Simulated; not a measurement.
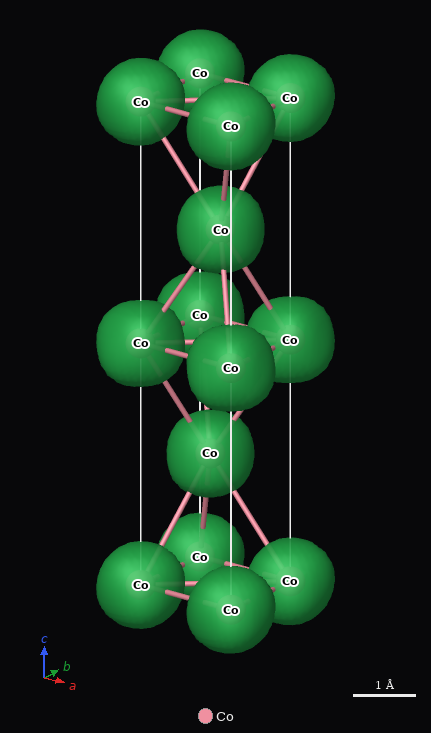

The picture shows: Co. Isosurface of the spin density (up minus down) at +0.2 e/Å³ (green), seen slightly off an axis. Sticks mark near contacts.

Space group P6₃/mmc; a structure from a database of computed crystals, not necessarily the ambient phase; computed pressure about 5 GPa in this cell; spin-polarised.

The calculation used Kohn-Sham DFT of a periodic cell, PBE, built-in PAW.

### Where is the spin, and how is it ordered?

The spin density sits on Co: +1.7 μB (×4) in one cell of 4 atoms: parallel moments (a ferromagnetic arrangement) in this solution. The cell of the calculation (4 atoms) carries 6.6 μB of net spin moment.

The PBE single point behind this (4 atoms in its input) needed 4.4 s on 2 threads of AMD EPYC 9R45 (Zen 5), with a peak memory of 0.56 GiB. The host was shared, and the program was a development build.
